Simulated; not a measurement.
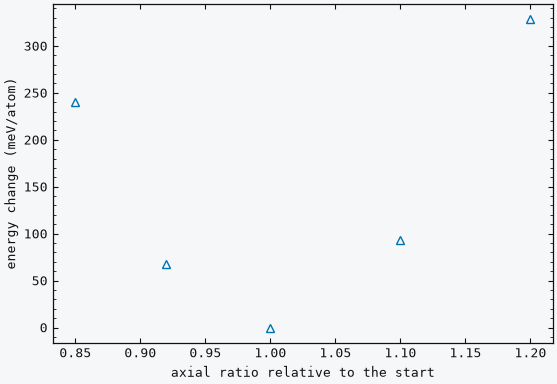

Plotted: energy change against relative axial ratio for Fe, space group P6_3/mmc (No. 194).

Starting cell:
```yaml
crystal:
  lattice:
    - [2.42918, 0.00000, 0.00000]
    - [-1.21459, 2.10373, 0.00000]
    - [0.00000, 0.00000, 3.84089]
  atoms:
    - { symbol: Fe, position: [0.33333, 0.66667, 0.25000] }
    - { symbol: Fe, position: [0.66667, 0.33333, 0.75000] }
```

Method: deformation of a crystal at fixed volume, lengths along the axis scaled against those across it, fractional coordinates fixed, by plane-wave density functional theory with PAW datasets, free energies less that of the undisturbed cell, pressure positive in compression; scalar-relativistic. Level: PBEsol, no spin polarisation.

- wave cutoff: 420 eV
- k mesh: 33×33×18
- occupations: Gaussian
- smearing width: 0.15 eV
- k shift: (0, 0, 0) (mesh steps)
- start: relaxed
- path: axial
- axis direction: (0, 0, 1) (Cartesian unit vector)

From this curve and the settings, what does the calculation give for the pressure at the same points?

The pressure goes from 9.3 GPa at relative axial ratio 0.85 to 10.8 GPa at 1.20, not monotonically, with a low of 0.0 GPa at 1.00.

| axial ratio relative to the start | pressure (GPa) |
| --- | --- |
| 0.85 | 9.3 |
| 0.92 | 3.0 |
| 1.00 | 0.0 |
| 1.10 | 2.5 |
| 1.20 | 10.8 |

Keep in mind: no spin polarisation, a magnetic state may lie lower; the atomic fractions, and in a volume scan the shape, are frozen while scaling, which makes layered, chain and framework solids too stiff.

Time and hardware: 5 of the runs behind this (PBEsol single point; inputs of 2 atoms) took 24 to 32 s of wall time each (median 24 s), on one thread (processor not recorded). The program was a development build.
